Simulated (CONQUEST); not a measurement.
# Energy of LaN along an even scaling of the cell

System: LaN (4 atoms in the cell).
Method: Kohn-Sham DFT of a periodic cell, PBEsol, PseudoDojo NC PBEsol, no spin polarisation (CONQUEST 1.3).

The 7 runs differ only in the geometry, by an even scaling of the cell at fixed fractional positions. The structure derives from a Materials Project entry.

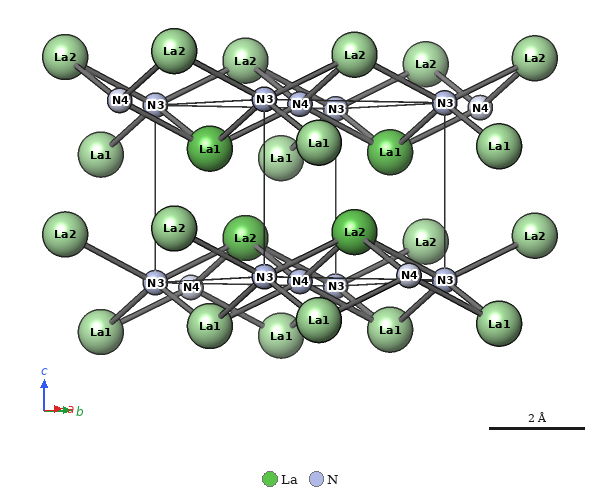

Figure 1. The structure of run 4 (ball-and-stick view of the cell of the calculation, set on other vectors, seen at an oblique angle; neighbours outside the cell are drawn fainter; atoms are numbered from 1 in the order of the input). An atom can appear more than once, as a periodic image.

## Input of run 4
```
IO.Title LaN
IO.Coordinates coords.dat
IO.FractionalAtomicCoords T
IO.Iprint 2
IO.Iprint_init 1
General.NumberOfSpecies 2
General.PseudopotentialType hamann
AtomMove.TypeOfRun static
AtomMove.FullStress T
Grid.PointsAlongX 40
Grid.PointsAlongY 48
Grid.PointsAlongZ 48
DM.SolutionMethod diagon
Diag.MPMesh T
Diag.GammaCentred T
Diag.MPMeshX 7
Diag.MPMeshY 6
Diag.MPMeshZ 6
Diag.kT 0.00183747
minE.SCTolerance 1e-6
SC.MaxIters 100
IO.AtomChargeOutput T
%block ChemicalSpeciesLabel
1 138.910 La
2 14.010 N
%endblock
```

Command:
```bash
OMP_NUM_THREADS=1 Conquest
```

Lattice vectors (Å) and fractional positions of run 4:
```
   3.756109    0.000000    0.000000
   0.000000    4.458485    0.000000
   0.000000    0.000000    4.458485
La  0.738510  0.500000  0.000000
La  0.261490  0.000000  0.500000
N   0.000000  0.000000  0.000000
N   0.000000  0.500000  0.500000
```

Run 6 has the same physical settings and fractional positions; its lattice vectors (Å) are:
```
   3.805537    0.000000    0.000000
   0.000000    4.517156    0.000000
   0.000000    0.000000    4.517156
```

## Results, with one run withheld

```tsv
run	volume per atom (Å³)	free energy per atom, from the lowest run given (meV)	pressure (GPa)	gap on the mesh (eV)
1	17.546	10.33	4.85	1.55
2	17.919	2.27	2.28	1.55
3	18.293	0.00	−0.27	1.56
4	18.666	3.09	−2.38	1.57
5	19.039	11.16	−4.51	1.57
6	19.413	?	?	?
7	19.786	40.24	−7.73	1.45
```

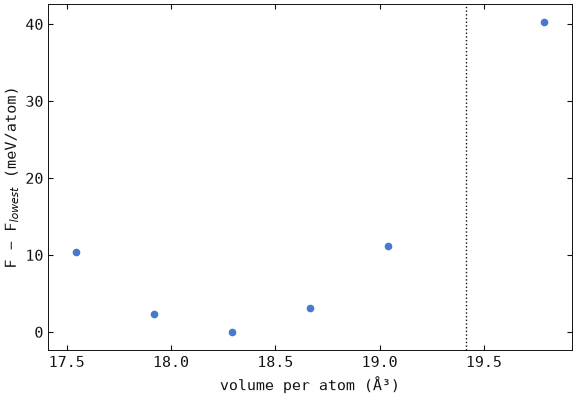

Figure 2. Free energy per atom of the runs given; the dotted line marks run 6.

Fit the runs given and predict run 6.

A cubic polynomial in V^(−2/3) (the Birch–Murnaghan form), fitted to the 6 runs given, misses them by at most 0.03 meV per atom. With x = V^(−2/3) − 0.14287 Å⁻², it reads F = 1.2737 − 1907.1 x + 7.0452e+05 x² − 1.5281e+06 x³ (meV per atom). At run 6 it gives 23.65 meV per atom, and the run itself gives 23.72. The slope of the fit gives a pressure −dF/dV of −6.27 GPa there, and the run prints −6.27 GPa. The fit has its minimum at 18.257 Å³ per atom, where V d²F/dV² gives 113 GPa. Cell shape and fractional positions are held, so this is the stiffness under even scaling; the relaxed bulk modulus wasn't computed and can be far lower in a crystal of layers, chains or molecules like this one. The gap on the mesh lies between 1.45 eV (run 7) and 1.57 eV (run 5); run 6 has 1.53 eV. These are gaps of this functional on this mesh, which can miss the band edges; they aren't the measured gap.

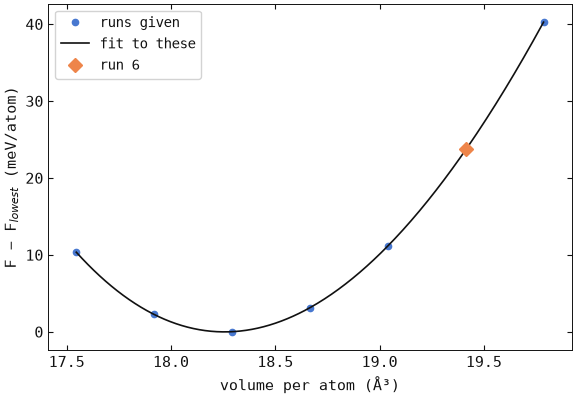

Figure 3. The fit and the withheld run.

## Some lines of the output (run 6)
```
[...]
      Using Fermi-Dirac smearing
          DFT Total Energy                 :       -90.575052338765218 Ha
          Free Energy (E-TS)               :       -91.287796528974184 Ha
          DFT Total Energy                 :       -89.999826745363279 Ha
          DFT Total Energy                 :       -91.051427712471494 Ha
          DFT Total Energy                 :       -91.051424514983111 Ha
          DFT Total Energy                 :       -91.053587756654991 Ha
          DFT Total Energy                 :       -91.053931111835425 Ha
          DFT Total Energy                 :       -91.053973844582174 Ha
          DFT Total Energy                 :       -91.053974584565850 Ha
          DFT Total Energy                 :       -91.053974602528896 Ha
      |* DFT total energy        =       -91.053974602528896 Ha
    force: Average pressure:     -6.26762159 GPa
```

Notes: With a small basis of atomic orbitals these values can differ much from converged plane-wave results.

Cost: 7 timed runs behind this (PBEsol equation of state) needed 3.2 to 3.6 min of wall time each (median 3.2 min), on one thread of Intel Xeon Platinum 8488C (Sapphire Rapids). The hosts were shared with other jobs, which can slow a run.
